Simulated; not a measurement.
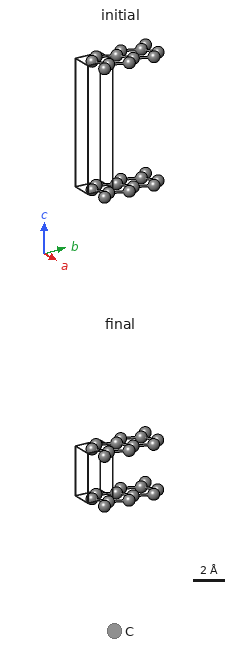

The structure of solid C (set up in P6/mmm) before (top) and after (bottom) a relaxation, at one scale.

A ball-and-stick model of the cell of the calculation, repeated 2 × 3 × 1 with one cell outlined, seen slightly off an axis.

Case: relaxed at 5 GPa.

The calculation used DFT PBEsol, scalar-relativistic, plane waves, PAW.

Input
```yaml
crystal:
  lattice:
    - [2.4588140218, 0.0, 0.0]
    - [-1.2294070109, 2.1293954061, 0.0]
    - [0.0, 0.0, 8.5228814217]
  atoms:
    - { symbol: C, position: [0.3333333333, 0.6666666667, 0.0] }
    - { symbol: C, position: [0.6666666667, 0.3333333333, 0.0] }
basis:
  ecutwfc: 420
kpoints:
  mp_grid: { grid: [18, 18, 6] }
hamiltonian:
  xc: pbesol
scf:
  occupations: { method: fermi_dirac, width: 0.15 }
output:
  forces: true
  stress: true
  eigenvalues: true
relax:
  adjacent_minimum: "off"
  f_tol: 0.001
  max_steps: 60
  cell: { stress_tol: 0.02, p_target: 5.0 }
```

Command:
```bash
dft run input.yaml --threads 1 --pin off --max-ram 3072MiB --backend cpu --events-out ev --progress --plain --runs-dir out
```

> Describe what moved and what it gained.

The energy rises by 32.9 meV per cell of the calculation in 17 accepted moves (21 points after the start). With the target pressure of 5 GPa, the enthalpy E + pV changes by −0.825 eV per cell of the calculation. All forces vanish by symmetry, so only the cell relaxes. The pressure goes from 0.00 to 4.99 GPa. The line search rejected the trial step at point 13 of the run, counted from 0. The SCF was repeated 3 times at an unchanged geometry on a basis and grid sized afresh for the cell, which shifted the energy by 5.0 meV per cell of the calculation at most. The atoms keep their places relative to the cell (all moves are under 0.005 Å). Cell: a = b 2.459 → 2.448 Å (−0.4 %), c 8.523 → 3.302 Å (−61.3 %). Volume −61.6 %. Among the contacts that change: C1–C2 1.420 → 1.413 Å. The space group stays P6/mmm (No. 191). Cost: 74 s on 1 thread of Intel(R) Xeon(R) Platinum 8259CL CPU @ 2.50GHz (Skylake/Cascade Lake), with other jobs on the host, peak memory 0.41 GiB.
